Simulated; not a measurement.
**Si$_{16}$C$_{15}$N (cell charge +1, with a compensating background) (cell with a defect): density, localisation and related maps**

Input file:

```
crystal:
  lattice:
    - [-4.3797259396, -4.3797259396, 4.3797259396]
    - [4.3797259396, -4.3797259396, -4.3797259396]
    - [4.3797259396, 4.3797259396, 4.3797259396]
  atoms:
    - { symbol: Si, position: [0.25, 0.7535600134, 0.25] }
    - { symbol: Si, position: [-0.0006512673, 0.7497546122, 0.4997546122] }
    - { symbol: Si, position: [0.5035600134, 0.5, 0.25] }
    - { symbol: Si, position: [0.25, 0.5, 0.5035600134] }
    - { symbol: Si, position: [0.0002453878, 0.5, 0.7495941204] }
    - { symbol: Si, position: [0.7504058796, 0.7506512673, 0.7504058796] }
    - { symbol: Si, position: [0.4997546122, 0.7497546122, -0.0006512673] }
    - { symbol: Si, position: [0.0002453878, -0.0004058796, 0.25] }
    - { symbol: Si, position: [0.7495941204, 0.2502453878, 0.25] }
    - { symbol: Si, position: [0.4997546122, 0.2493487327, 0.4997546122] }
    - { symbol: Si, position: [0.25, 0.2502453878, 0.7495941204] }
    - { symbol: Si, position: [-0.0035600134, 0.2464399866, -0.0035600134] }
    - { symbol: Si, position: [0.7495941204, 0.5, 0.0002453878] }
    - { symbol: Si, position: [0.7504058796, 0.0004058796, 0.5006512673] }
    - { symbol: Si, position: [0.5006512673, 0.0004058796, 0.7504058796] }
    - { symbol: Si, position: [0.25, -0.0004058796, 0.0002453878] }
    - { symbol: "N", position: [0.25, 0.5, 0.25] }
    - { symbol: C, position: [0.0007325054, 0.5, 0.4984455355] }
    - { symbol: C, position: [0.4984455355, 0.2507325054, 0.25] }
    - { symbol: C, position: [0.25, 0.2507325054, 0.4984455355] }
    - { symbol: C, position: [0.0015544645, 0.2515544645, 0.75228697] }
    - { symbol: C, position: [0.75, 0.5, 0.75] }
    - { symbol: C, position: [0.4984455355, 0.5, 0.0007325054] }
    - { symbol: C, position: [1.0007325054, 0.7484455355, 0.25] }
    - { symbol: C, position: [0.75, 0.0, 0.25] }
    - { symbol: C, position: [0.4992674946, -0.00228697, 0.4992674946] }
    - { symbol: C, position: [0.25, 0.0, 0.75] }
    - { symbol: C, position: [0.0015544645, 0.00228697, 0.0015544645] }
    - { symbol: C, position: [0.75228697, 0.2515544645, 0.0015544645] }
    - { symbol: C, position: [0.74771303, 0.7492674946, 0.4992674946] }
    - { symbol: C, position: [0.4992674946, 0.7492674946, 0.74771303] }
    - { symbol: C, position: [0.25, 0.7484455355, 0.0007325054] }
  host:
    lattice:
      - [0.0, 2.1898629698, 2.1898629698]
      - [2.1898629698, 0.0, 2.1898629698]
      - [2.1898629698, 2.1898629698, 0.0]
    atoms:
      - { symbol: Si, position: [0.25, 0.25, 0.25] }
      - { symbol: C, position: [0.0, 0.0, 0.0] }
total_charge: 1
basis:
  ecutwfc: 420
  xc_grid: 2
kpoints:
  mp_grid: { grid: [2, 2, 2], shift: [0.5, 0.5, 0.5] }
hamiltonian:
  xc: pbe
scf:
  occupations: { method: gaussian, width: 0.02 }
output:
  forces: true
  stress: false
  eigenvalues: true
  charged_corrections:
    defect_position: [0.25, 0.5, 0.25]
    epsilon: [[10.3875, 0.0, 0.0], [0.0, 10.3875, 0.0], [0.0, 0.0, 10.3875]]
  write_density: true
  write_potential: true
  elf: true
  volumetric_format: npy
relax:
  adjacent_minimum: "off"
  f_tol: 0.03
  max_steps: 40
```

Launched as:

```sh
dft run input.yaml --threads 8 --pin off --max-ram 16384MiB --backend cpu --events-out ev --progress --plain --runs-dir out
```

The fields are those of the relaxed geometry.

The calculation used DFT PBE, scalar-relativistic, plane waves, PAW.

The density is the valence pseudo-density of a PAW calculation; it isn't the true density close to the nuclei.

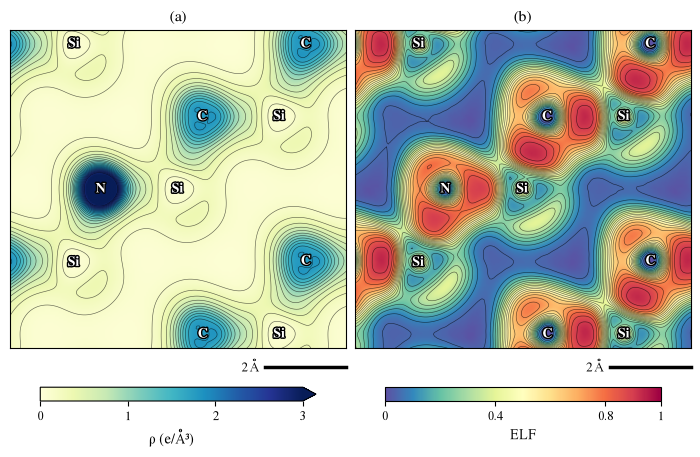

Figure 1. (a) valence pseudo-density; (b) electron localisation function on the (11̄0) plane of the calculation cell.

### Read the bonding off the picture.

Atoms in the plane: Si, N and C. Si–C (1.88 Å): ρ is about 0.9 e/Å³ halfway; the ELF peaks at about 0.95 between the atoms; localised, covalent bonding. Si–N (1.92 Å): ρ at the midpoint is about 0.78 e/Å³; the ELF peaks at about 0.90 between the atoms: a shared but strongly polarised pair. Between the atoms the lowest density in this plane is 0.05 e/Å³.

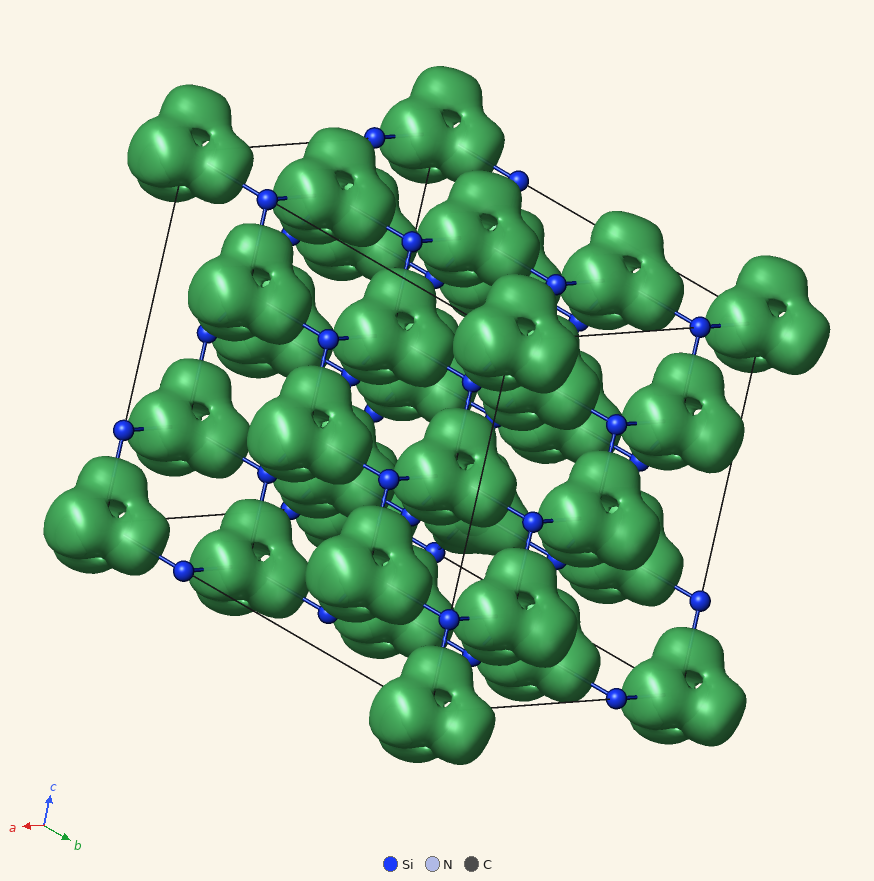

Figure 2. Isosurface of the electron localisation function at 0.7 (green), seen at an oblique angle. Core shells and regions of very low density are left out. Sticks mark near contacts.

### Identify the bonds, lone pairs and shells in this picture.

At this value the surface marks out 15 regions on C in which the atom's valence shell and bonds are merged and one region on N in which the atom's valence shell and bonds are merged, counted in one cell of 32 atoms. Any copies at cell faces, edges or corners count once.

### Does the calculation make it a metal, or give it a gap?

It is gapped, with a Kohn–Sham gap of 2.6 eV at the computed k-points (the band edges may lie off the mesh, which would make the gap smaller).

Timing: the PBE relaxation behind this (32 atoms in its input) took 3.8 s on 8 threads of Arm Neoverse V1, with a peak memory of 0.68 GiB. The machine was shared, and the program was a development build.
